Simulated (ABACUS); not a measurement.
**Geometry relaxation, with input and output: Ta (part 2 of 2)**

Ta (P-1, 1 atom in the cell); Kohn-Sham DFT of a periodic cell, BLYP, PseudoDojo NC SR 0.4.1 PBE standard, no spin polarisation (ABACUS 3.10.1); cutoff 1360.57 eV, 8×8×8 k-mesh, fermi-dirac of 0.05 eV. The structure derives from an entry of the Crystallography Open Database. It belongs to a series of runs on one base structure; here: dispersion = none.

Geometry of the input (Å; fractional positions):
```
-1.7138  1.6638  1.6060
1.6932  -1.6823  1.6038
1.6862  1.6547  -1.6245
Ta 0.0000  0.0000  0.0000
```

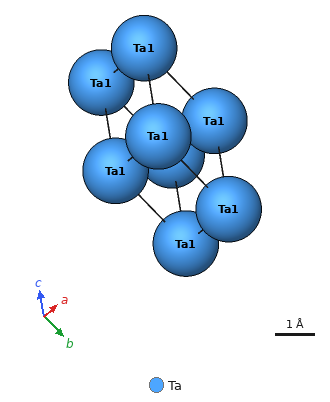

*The geometry at step 4 of the log (spheres-only view of the cell of the calculation, seen at an oblique angle; atoms are numbered from 1 in the order of the input).*

What the program printed, continued:
```
Find the coordinate range of the input atom(unit:lat0).
                                  min_tau = [ -25.1, -25.1, -25.1 ]
                                  max_tau = [ 25.1, 25.1, 25.1 ]
                                BoxNumber = [ 11, 11, 11 ]

 SETUP EXTENDED REAL SPACE GRID FOR GRID INTEGRATION
                          real space grid = [ 36, 36, 36 ]
                 big cell numbers in grid = [ 12, 12, 12 ]
             meshcell numbers in big cell = [ 3, 3, 3 ]
                        extended fft grid = [ 19, 19, 19 ]
                dimension of extened grid = [ 51, 51, 51 ]
                            UnitCellTotal = 125
              Atom number in sub-FFT-grid = 1
    Local orbitals number in sub-FFT-grid = 26
                                ParaV.nnr = 25181
                                 init_chg = atomic

 LCAO ALGORITHM --------------- ION=   1  ELEC=   1--------------------------------

 Density error is 0.0412979018688
----------------------------------------------------------
     Energy           Rydberg                 eV
----------------------------------------------------------
 E_KohnSham     -129.8752119777      -1767.0429118549
 E_Harris       -130.6400697968      -1777.4493363537
 E_Fermi        1.3611738055         18.5197197229
----------------------------------------------------------

 LCAO ALGORITHM --------------- ION=   1  ELEC=   2--------------------------------

 Density error is 0.00909559914474
----------------------------------------------------------
     Energy           Rydberg                 eV
----------------------------------------------------------
 E_KohnSham     -129.8778937258      -1767.0793989092
 E_Harris       -129.9283230596      -1767.7655251952
 E_Fermi        1.3404128253         18.2372520963
----------------------------------------------------------

 LCAO ALGORITHM --------------- ION=   1  ELEC=   3--------------------------------

 Density error is 0.00226186987404
----------------------------------------------------------
     Energy           Rydberg                 eV
----------------------------------------------------------
 E_KohnSham     -129.8779139618      -1767.0796742338
 E_Harris       -129.8816883407      -1767.1310272943
 E_Fermi        1.3385723800         18.2122115541
----------------------------------------------------------

 LCAO ALGORITHM --------------- ION=   1  ELEC=   4--------------------------------

 Density error is 6.74971657594e-05
----------------------------------------------------------
     Energy           Rydberg                 eV
----------------------------------------------------------
 E_KohnSham     -129.8779142991      -1767.0796788237
 E_Harris       -129.8778207680      -1767.0784062682
 E_Fermi        1.3382986435         18.2084871777
----------------------------------------------------------

 LCAO ALGORITHM --------------- ION=   1  ELEC=   5--------------------------------

 Density error is 3.41954661336e-06
----------------------------------------------------------
     Energy           Rydberg                 eV
----------------------------------------------------------
 E_KohnSham     -129.8779143001      -1767.0796788366
 E_Harris       -129.8779030078      -1767.0795251968
 E_Fermi        1.3382998557         18.2085036696
----------------------------------------------------------

 LCAO ALGORITHM --------------- ION=   1  ELEC=   6--------------------------------

 Density error is 8.44232312174e-07
----------------------------------------------------------
     Energy           Rydberg                 eV
----------------------------------------------------------
 E_KohnSham     -129.8779143000      -1767.0796788356
 E_Harris       -129.8779132118      -1767.0796640299
 E_Fermi        1.3383004839         18.2085122178
----------------------------------------------------------

 LCAO ALGORITHM --------------- ION=   1  ELEC=   7--------------------------------

 Density error is 2.17812233515e-08
----------------------------------------------------------
     Energy           Rydberg                 eV
----------------------------------------------------------
 E_KohnSham     -129.8779143000      -1767.0796788358
 E_KS(sigma->0) -129.8776097642      -1767.0755354135
 E_Harris       -129.8779143161      -1767.0796790545
 E_band         -8.0718495373        -109.8231471065
 E_one_elec     -18.5297969278       -252.1108210011
 E_Hartree      15.2209344348        207.0914371975
 E_xc           -29.2614781696       -398.1228350086
 E_Ewald        -97.3069645658       -1323.9291731791
 E_entropy(-TS) -0.0006090716        -0.0082868445
 E_descf        0.0000000000         0.0000000000
 E_exx          0.0000000000         0.0000000000
 E_Fermi        1.3383005050         18.2085125044
----------------------------------------------------------

 charge density convergence is achieved
 final etot is -1767.0796788 eV
 EFERMI = 18.208512504 eV

 STATE ENERGY(eV) AND OCCUPATIONS    NSPIN == 1
 1/260 kpoint (Cartesian) = 0.0000 0.0000 0.0000 (526 pws)
       1       -49.0600     0.00390625
       2       -15.0296     0.00390625
       3       -15.0295     0.00390625
       4       -15.0292     0.00390625
       5        10.5603     0.00390625
       6        18.8493    1.06167e-08
       7        18.8509    1.02808e-08
       8        18.8517    1.01186e-08
       9        22.0032    4.28431e-36
      10        22.0050    4.13206e-36
      11        32.8612        0.00000

 2/260 kpoint (Cartesian) = 1.1538e-06 0.037373 0.037372 (531 pws)
       1       -49.0458     0.00781250
       2       -15.1918     0.00781250
       3       -15.0805     0.00781250
       4       -15.0300     0.00781250
       5        11.2073     0.00781250
       6        18.4599    5.08925e-05
       7        18.6960    4.55229e-07
       8        19.4883    5.98254e-14
       9        21.5196    1.35950e-31
      10        22.0375    4.30963e-36
      11        33.3966        0.00000

 3/260 kpoint (Cartesian) = 2.3077e-06 0.074745 0.074745 (537 pws)
       1       -49.0114     0.00781250
       2       -15.5681     0.00781250
       3       -15.2018     0.00781250
       4       -15.0316     0.00781250
       5        12.7688     0.00781250
       6        17.6505     0.00781239
       7        18.1340     0.00637578
       8        21.3018    1.05942e-29
       9        21.4425    6.35227e-31
      10        22.1857    2.22605e-37
      11        33.1887        0.00000

 4/260 kpoint (Cartesian) = 3.4615e-06 0.11212 0.11212 (538 pws)
       1       -48.9767     0.00781250
       2       -15.9251     0.00781250
       3       -15.3203     0.00781250
       4       -15.0334     0.00781250
       5        13.8932     0.00781250
       6        16.9713     0.00781250
       7        18.6331    1.60215e-06
       8        21.8866    8.80968e-35
       9        22.5610    1.22325e-40
      10        23.8622    6.10191e-52
      11        30.9780        0.00000

 5/260 kpoint (Cartesian) = 4.6153e-06 0.14949 0.14949 (545 pws)
       1       -48.9623     0.00390625
       2       -16.0680     0.00390625
       3       -15.3685     0.00390625
       4       -15.0342     0.00390625
       5        14.0255     0.00390625
       6        16.7177     0.00390625
       7        19.8533    2.01858e-17
       8        21.8545    8.38408e-35
       9        22.8260    3.05025e-43
      10        25.4997    1.82546e-66
      11        29.2278        0.00000

 6/260 kpoint (Cartesian) = 0.037370 -1.2549e-06 0.037372 (525 pws)
       1       -49.0458     0.00781250
       2       -15.1918     0.00781250
       3       -15.0805     0.00781250
       4       -15.0300     0.00781250
       5        11.2073     0.00781250
       6        18.4609    4.99062e-05
       7        18.6951    4.63805e-07
       8        19.4887    5.93547e-14
       9        21.5181    1.39936e-31
      10        22.0385    4.22333e-36
      11        33.3955        0.00000

[... levels at 254 further k points ...]

 correction force for each atom along direction 1 is -1.76951e-14
 correction force for each atom along direction 2 is -2.97123e-16
 correction force for each atom along direction 3 is 2.05860e-14
------------------------------------------------------------------------------------------
 TOTAL-FORCE (eV/Angstrom)
------------------------------------------------------------------------------------------
                       Ta1         0.0000000000         0.0000000000         0.0000000000
------------------------------------------------------------------------------------------

----------------------------------------------------------------
 TOTAL-STRESS (KBAR)
----------------------------------------------------------------
         0.2473251490         0.0414415159        -0.0551134590
         0.0414415159         0.3319010661        -0.0801403278
        -0.0551134590        -0.0801403278         0.3381880024
----------------------------------------------------------------
 TOTAL-PRESSURE: 0.305805 KBAR

 --------------------------------------------
 !FINAL_ETOT_IS -1767.0796788357879450 eV
 --------------------------------------------
```

Standard output:
```
ABACUS v3.10.1

               Atomic-orbital Based Ab-initio Computation at UStc

 dft_functional readin is: GGA_X_B88+GGA_C_LYP
 dft_functional in pseudopot file is: PBE
 Please make sure this is what you need

%%%%%%%%%%%%%%%%%%%%%%%%%%%%%%%%%%%%%%%%%%%%%%%%%%%%%%%%%%%%%%%%%%%%%%%%%%%%%%%%%%%%%%%%%%%%%%%%%%%%%%%%%
 Warning: the number of valence electrons in pseudopotential > 5 for Ta: [Xe] 4f14 5d3 6s2
 Pseudopotentials with additional electrons can yield (more) accurate outcomes, but may be less efficient.
 If you're confident that your chosen pseudopotential is appropriate, you can safely ignore this warning.
%%%%%%%%%%%%%%%%%%%%%%%%%%%%%%%%%%%%%%%%%%%%%%%%%%%%%%%%%%%%%%%%%%%%%%%%%%%%%%%%%%%%%%%%%%%%%%%%%%%%%%%%%

 UNIFORM GRID DIM        : 36 * 36 * 36
 UNIFORM GRID DIM(BIG)   : 12 * 12 * 12
func,idGGA_X_B88 106
func,idGGA_C_LYP 131
 ---------------------------------------------------------
 Self-consistent calculations for electrons
 ---------------------------------------------------------
 SPIN    KPOINTS         PROCESSORS  THREADS     NBASE
 1       260             4           4           26
 ---------------------------------------------------------
 Use Systematically Improvable Atomic bases
 ---------------------------------------------------------
 ELEMENT ORBITALS        NBASE       NATOM       XC
 Ta      3s2p2d1f-7au    26          1
 ---------------------------------------------------------
 Initial plane wave basis and FFT box
 ---------------------------------------------------------
 -------------------------------------------
 SELF-CONSISTENT :
 -------------------------------------------
 START CHARGE      : atomic
 ITER       ETOT/eV          EDIFF/eV         DRHO     TIME/s
 GE1     -1.76704291e+03   0.00000000e+00   4.1298e-02   0.43
 GE2     -1.76707940e+03  -3.64870543e-02   9.0956e-03   0.46
 GE3     -1.76707967e+03  -2.75324623e-04   2.2619e-03   0.54
 GE4     -1.76707968e+03  -4.58982889e-06   6.7497e-05   0.45
 GE5     -1.76707968e+03  -1.29067923e-08   3.4195e-06   0.32
 GE6     -1.76707968e+03   9.47794825e-10   8.4423e-07   0.30
 GE7     -1.76707968e+03  -1.61639428e-10   2.1781e-08   0.32
----------------------------------------------------------------
 TOTAL-STRESS (KBAR)
----------------------------------------------------------------
         0.2473251490         0.0414415159        -0.0551134590
         0.0414415159         0.3319010661        -0.0801403278
        -0.0551134590        -0.0801403278         0.3381880024
----------------------------------------------------------------
 TOTAL-PRESSURE: 0.305805 KBAR
```

File mulliken.txt:
```
 0
CALCULATE THE MULLIkEN ANALYSIS FOR EACH ATOM
 Total charge:	13
Decomposed Mulliken populations
0                             Zeta of Ta              Spin 1
s                                      0              1.9935
s                                      1              0.9945
s                                      2             -0.0174
SUM OVER M+Zeta                                       2.9706

pz                                     0              2.0047
px                                     0              2.0047
py                                     0              2.0047
SUM OVER M                                            6.0140
pz                                     1              0.1358
px                                     1              0.1357
py                                     1              0.1358
SUM OVER M                                            0.4072
SUM OVER M+Zeta                                       6.4213

dz^2                                   0              0.6366
dxz                                    0              0.7739
dyz                                    0              0.7738
dx^2-y^2                               0              0.6365
dxy                                    0              0.7739
SUM OVER M                                            3.5947
dz^2                                   1             -0.0126
dxz                                    1             -0.0187
dyz                                    1             -0.0186
dx^2-y^2                               1             -0.0126
dxy                                    1             -0.0187
SUM OVER M                                           -0.0812
SUM OVER M+Zeta                                       3.5135

fz^3                                   0              0.0078
fxz^2                                  0              0.0158
fyz^2                                  0              0.0158
fzx^2-zy^2                             0              0.0206
fxyz                                   0              0.0093
fx^3-3*xy^2                            0              0.0126
f3yx^2-y^3                             0              0.0126
SUM OVER M                                            0.0946
SUM OVER M+Zeta                                       0.0946

SUM OVER M+Zeta+L                                    13.0000

Total Charge on atom:                 Ta             13.0000
```

Trajectory as extended XYZ (Å, eV, eV/Å), 8 frames, from step=0 to step=7:
```
1
Lattice="-1.7138 1.6638 1.6060 1.6932 -1.6823 1.6038 1.6862 1.6547 -1.6245" Properties=species:S:1:pos:R:3:forces:R:3 step=0 energy=-1767.04877 pressure_GPa=8.38
Ta    0.0000    0.0000    0.0000    0.0000   0.0000   0.0000
1
Lattice="-1.7206 1.6820 1.6377 1.7048 -1.6972 1.6371 1.7013 1.6779 -1.6528" Properties=species:S:1:pos:R:3:forces:R:3 step=1 energy=-1767.07301 pressure_GPa=-0.02
Ta    0.0000    0.0000    0.0000    0.0000   0.0000   0.0000
1
Lattice="-1.7093 1.6807 1.6475 1.6979 -1.6919 1.6475 1.6963 1.6790 -1.6588" Properties=species:S:1:pos:R:3:forces:R:3 step=2 energy=-1767.07598 pressure_GPa=-0.64
Ta    0.0000    0.0000    0.0000    0.0000   0.0000   0.0000
1
Lattice="-1.6746 1.6726 1.6696 1.6756 -1.6721 1.6702 1.6783 1.6760 -1.6690" Properties=species:S:1:pos:R:3:forces:R:3 step=3 energy=-1767.07955 pressure_GPa=-0.43
Ta    0.0000    0.0000    0.0000    0.0000   0.0000   0.0000
1
Lattice="-1.6726 1.6718 1.6701 1.6738 -1.6711 1.6706 1.6758 1.6743 -1.6693" Properties=species:S:1:pos:R:3:forces:R:3 step=4 energy=-1767.07964 pressure_GPa=-0.10
Ta    0.0000    0.0000    0.0000    0.0000   0.0000   0.0000
1
Lattice="-1.6720 1.6717 1.6708 1.6729 -1.6711 1.6711 1.6739 1.6730 -1.6702" Properties=species:S:1:pos:R:3:forces:R:3 step=5 energy=-1767.07966 pressure_GPa=0.07
Ta    0.0000    0.0000    0.0000    0.0000   0.0000   0.0000
1
Lattice="-1.6721 1.6720 1.6716 1.6726 -1.6716 1.6716 1.6729 1.6724 -1.6712" Properties=species:S:1:pos:R:3:forces:R:3 step=6 energy=-1767.07967 pressure_GPa=0.08
Ta    0.0000    0.0000    0.0000    0.0000   0.0000   0.0000
1
Lattice="-1.6724 1.6724 1.6723 1.6726 -1.6723 1.6722 1.6724 1.6721 -1.6722" Properties=species:S:1:pos:R:3:forces:R:3 step=7 energy=-1767.07968 pressure_GPa=0.03
Ta    0.0000    0.0000    0.0000    0.0000   0.0000   0.0000
```
